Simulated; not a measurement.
## Single-point calculation, with input and output: Pd

Pd (2 atoms in the cell), computed with DFT, r2SCAN, plane waves, PAW, no spin polarisation.

The structure derives from a Materials Project entry. Some settings of this run were made unusual or wrong on purpose.

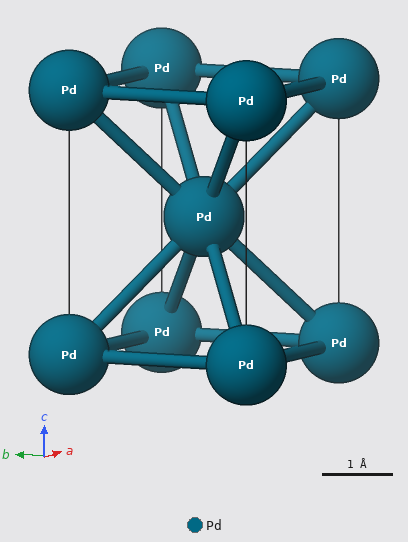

Figure 1. The structure as given in the input (ball-and-stick view of the reduced cell, seen at an oblique angle). Near neighbours in the crystal (not all of them lie inside the picture): Pd has 12 Pd at 2.69 to 2.79 Å.

Input
```yaml
crystal:
  lattice:
    - [3.810175471, 0.0, -0.0034533113]
    - [0.0, 3.8101770359, 0.0]
    - [-1.9069128933, 0.0, 2.0319894677]
  atoms:
    - { symbol: Pd, position: [0.0, 0.0, 0.0] }
    - { symbol: Pd, position: [0.5, 0.5, 0.0] }
basis:
  ecutwfc: 500
kpoints:
  mp_grid: { grid: [9, 9, 17] }
hamiltonian:
  xc: r2scan
scf:
  occupations: { method: gaussian, width: 0.1 }
  convergence: { dr2_threshold: 1.0e-16 }
  max_iter: 100
output:
  forces: true
  eigenvalues: true
  stress: true
```

Run on 8 threads of AMD EPYC (Zen 3), 189 GiB of memory available, shared host.

Launched with:
```bash
dft run input.yaml --threads 8 --pin off --max-ram 20480MiB --backend cpu --events-out ev --progress --plain --runs-dir out
```

Log
```
Engine: dft, x86_64-unknown-linux-gnu
Pseudopotentials: kind: paw
Pseudopotential: Pd, paw, valence charge 18, recommended cutoff 500 eV (meta_gga), Pd.paw
Functional definition: r2SCAN
  parameter k0 = 0.174
  parameter k1 = 0.065
  parameter a1 = 4.9479
  exchange = r2scan_x(k0 = k0, k1 = k1, a1 = a1)
  correlation = r2scan_c
Crystal: 2 atoms, lattice volume = 29.474 Å³
Basis set: ecut = 500 eV, 745 PW (Γ), exchange–correlation on 120×120×96 points (64 copies of the dense FFT grid, shifted against one another)
Bands: 22, of which v1, the nominal top of the filled ones, is band 18 counted from 1 (17 counted from 0)
Symmetry: 8 space group operations
Space group: C2/m (ITA 12), of the structure as read, at distance tolerance 3.1e-5 Å
k-points: 385 of 1377
Non-local potential: Pd, projectors of the file, l = 0: 2, l = 1: 2, l = 2: 2, l = 3: 1
PAW form: soft (Blöchl's): semilocal exchange-correlation on the pseudo side does not see the compensation charge
PAW frozen core: Pd, regenerated for the run's functional (the file was generated under x = pbe(κ = 0.804, μ = 0.2195149727645171), c = pbe(β = 0.06672455060314922))
PAW one-centre angular grid: Pd, 590 points (default); XC on 160 Gauss nodes
Initial density: superposition of atomic densities (neutral atoms: chi_scale 0, normalization atom), corrected by the library's trained network
Initial wavefunctions: pseudopotential atomic-orbital guess
Functional: x = r2scan, c = r2scan; τ floored in thin density (d = 2e-4 eV/Å³)
SCF iter   1: F=—  HF=-13971.453471 eV  |F-HF|=—  |Δ(HF+E_count)|=         —  Δρ=2.06e-2  dr2=9.13e-2  dr2_τ=1.96e-2  ethr=1.77e-3  ⟨swp⟩=5.0  Hψ=35471  notcnv=0
preconditioner: auto → Kerker (q_TF=auto, 2.821 Å⁻¹)  [metal: Δε(μ)=0.002 eV  Ē_g=9.878 eV  σ=0.100 eV  W_gap=0.01  n_scr=14 (ndim 8)  ℏωp=30.6 eV  f_vac=0.000  D(μ)=4.92/eV (n_scr^D=90)]
SCF iter   2: F=—  HF=-13971.466011 eV  |F-HF|=—  |Δ(HF+E_count)|=   1.25e-2  Δρ=9.02e-3  dr2=8.56e-3  dr2_τ=2.07e-3  ethr=2.54e-4  ⟨swp⟩=1.4  Hψ=11963  notcnv=0
SCF iter   3: F=—  HF=-13971.468552 eV  |F-HF|=—  |Δ(HF+E_count)|=   2.54e-3  Δρ=4.26e-3  dr2=3.88e-3  dr2_τ=1.82e-4  ethr=2.38e-5  ⟨swp⟩=1.0  Hψ=8653  notcnv=0
SCF iter   4: F=—  HF=-13971.468417 eV  |F-HF|=—  |Δ(HF+E_count)|=   1.35e-4  Δρ=8.83e-4  dr2=2.23e-4  dr2_τ=7.82e-6  ethr=1.08e-5  ⟨swp⟩=2.4  Hψ=12262  notcnv=0
SCF iter   5: F=—  HF=-13971.468566 eV  |F-HF|=—  |Δ(HF+E_count)|=   1.49e-4  Δρ=2.89e-4  dr2=1.43e-5  dr2_τ=1.33e-6  ethr=6.19e-7  ⟨swp⟩=2.5  Hψ=14046  notcnv=0
SCF iter   6: F=—  HF=-13971.468581 eV  |F-HF|=—  |Δ(HF+E_count)|=   1.57e-5  Δρ=1.12e-4  dr2=3.05e-6  dr2_τ=9.70e-8  ethr=3.98e-8  ⟨swp⟩=2.1  Hψ=11680  notcnv=0
SCF iter   7: F=—  HF=-13971.468583 eV  |F-HF|=—  |Δ(HF+E_count)|=   1.71e-6  Δρ=2.86e-5  dr2=1.95e-7  dr2_τ=5.39e-9  ethr=8.47e-9  ⟨swp⟩=2.1  Hψ=12408  notcnv=0
SCF iter   8: F=—  HF=-13971.468583 eV  |F-HF|=—  |Δ(HF+E_count)|=   1.28e-7  Δρ=2.77e-6  dr2=1.16e-9  dr2_τ=5.36e-11  ethr=5.42e-10  ⟨swp⟩=2.1  Hψ=13648  notcnv=0
SCF iter   9: F=—  HF=-13971.468583 eV  |F-HF|=—  |Δ(HF+E_count)|=   3.56e-9  Δρ=6.22e-7  dr2=4.70e-11  dr2_τ=4.09e-12  ethr=3.23e-12  ⟨swp⟩=2.0  Hψ=15231  notcnv=0
SCF iter  10: F=—  HF=-13971.468583 eV  |F-HF|=—  |Δ(HF+E_count)|=  1.35e-10  Δρ=1.30e-7  dr2=1.84e-12  dr2_τ=2.64e-13  ethr=1.31e-13 (applied; sched 1.00e-12)  ⟨swp⟩=2.1  Hψ=12950  notcnv=0  defer=2
SCF iter  11: F=—  HF=-13971.468583 eV  |F-HF|=—  |Δ(HF+E_count)|=    0.00e0  Δρ=2.68e-8  dr2=7.75e-14  dr2_τ=1.25e-14  ethr=5.11e-15 (applied; sched 1.00e-12)  ⟨swp⟩=2.1  Hψ=14134  notcnv=0  defer=2
SCF iter  12: F=—  HF=-13971.468583 eV  |F-HF|=—  |Δ(HF+E_count)|=    0.00e0  Δρ=6.16e-9  dr2=5.33e-15  dr2_τ=6.18e-16  ethr=2.15e-16 (applied; sched 1.00e-12)  ⟨swp⟩=2.1  Hψ=12914  notcnv=0  defer=2
SCF iter  13: F=—  HF=-13971.468583 eV  |F-HF|=—  |Δ(HF+E_count)|=  5.46e-12  Δρ=1.51e-9  dr2=4.17e-16  dr2_τ=2.30e-17  ethr=1.48e-17 (applied; sched 1.00e-12)  ⟨swp⟩=2.1  Hψ=12918  notcnv=0  defer=2
SCF iter  14: F=-13971.468583 eV  HF=-13971.468583 eV  |F-HF|=7.28e-12  |Δ(HF+E_count)|=  5.46e-12  Δρ=4.04e-10  dr2=3.00e-17  dr2_τ=2.41e-18  ethr=1.00e-12  ⟨swp⟩=2.3  Hψ=17254  notcnv=0
SCF 1 converged in 14 iterations: F = -13971.468583 eV  dr2 = 3.00e-17
  greatest PAW one-centre occupation: 1.003 electrons in one spin orbital (limit 2), on the Pd atom at site 1 (counted from 0), in its partial waves of l = 0
```

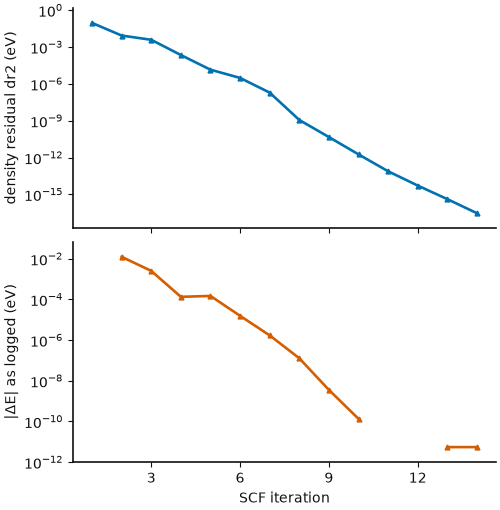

Figure 2. Convergence of the self-consistent field: density residual dr2 and size of the energy change against the SCF iteration. The residual falls at every step.

```
SCF converged after 14 iterations
Free energy (F): -13971.468583 eV
Harris-Foulkes:  -13971.468583 eV  (|F-HF|=7.28e-12)
Internal energy: -13971.444841 eV  (E = F + TS)
E sigma→0 (E₀):  -13971.456712 eV
Entropy (-TS):   -0.023743 eV (-11.871 meV/atom)
Fermi energy:    19.597540 eV
--- Per-component energies (eV) ---
  E_band       = -308.102150
  E_kinetic    = 1031.245489
  E_local      = -3504.632271  (includes V_loc(G=0)·N_el)
  E_nonlocal   = 435.377825
  E_hartree    = 1428.273943
  E_xc         = -320.809158
  E_vxc        = -465.249956  (∫ρ·V_xc dr)
  E_paw        = -7544.243511  (= ΣΔE_a)
  E_vpaw       = -695.575192  (= ΣTr[D̂ρ^β])
  E_aug_tail   = 0.000217  (compensation charges beyond the density's cutoff)
  E_vtau       = 34.183851  (kinetic-family band-sum trace: ∫τ·v_τ [+ j·A + Jᵃ·Aᵃ] dr)
  E_ewald      = -5495.753203
  E_core_change = -0.904173  (= ΣΔE_core)
  E_smearing   = -0.023743  (= −TS)
  E_closure    = 0.000000  (closes the sum)
  Σ components = -13971.468583   (vs F -13971.468583, Δ=0.00e0)
--- Forces (eV/Å), atoms counted from 1 ---
  atom   1  Pd    -0.00000000     0.00000000    -0.00000000
  atom   2  Pd     0.00000000     0.00000000    -0.00000000
  max |Σ_I F_I| component: 6.90e-30 eV/Å
--- Stress (GPa, compression-positive) ---
        3.949244       0.000000      -0.035523
        0.000000       3.976478       0.000000
       -0.035523       0.000000       0.008102
  P = ⅓ Tr σ = 2.6446 GPa (26.446 kbar)
--- Band table (eV; the first three rows and the last of 385) ---
  k-point 0: bands = ["-66.8257", "-66.7410", "-31.9119", "-31.7059", "-31.6171", "-31.4881", "-31.4875", "-31.4762", "12.4798", "14.0832", "14.3912", "16.3019", "16.9244", "16.9247", "17.9655", "18.6147", "19.4872", "19.6796", "20.1816", "23.7801", "31.5552", "32.9781"]
  k-point 1: bands = ["-66.8235", "-66.7410", "-31.9051", "-31.7130", "-31.6173", "-31.4926", "-31.4925", "-31.4891", "12.6402", "14.1783", "14.4942", "16.2244", "17.0006", "17.0009", "17.8726", "18.6441", "19.2338", "19.3468", "20.1816", "24.3329", "31.4989", "32.8282"]
  k-point 2: bands = ["-66.8171", "-66.7410", "-31.8854", "-31.7330", "-31.6179", "-31.5290", "-31.5051", "-31.5043", "13.1012", "14.4382", "14.8009", "16.0080", "17.2249", "17.2252", "17.6300", "18.3042", "18.7287", "18.9742", "20.1819", "25.5779", "31.3469", "32.1610"]
  k-point 384: bands = ["-66.7701", "-66.7656", "-31.9057", "-31.8918", "-31.5797", "-31.5634", "-31.5371", "-31.5243", "14.3737", "14.4778", "16.3230", "16.4017", "17.0241", "17.0297", "18.3792", "18.7225", "19.1356", "19.4235", "20.6294", "21.9053", "28.0883", "29.1272"]
```

Outcome

```csv
quantity,value
outcome,converged
space group (tolerance 0.01 Å),I4/mmm (139)
electrons treated,36
free energy,−13971.4686 eV
Fermi energy,19.598 eV
gap on the k-point mesh,none (metallic)
pressure,2.64 GPa
largest force (length of the vector),under 0.001 eV/Å
wall time,29 s (CPU time 93 s)
peak memory,0.66 GiB
```

A setting was made wrong on purpose: an extremely tight threshold (`scf.convergence.dr2_threshold`). The threshold was met all the same, at the cost of more iterations.
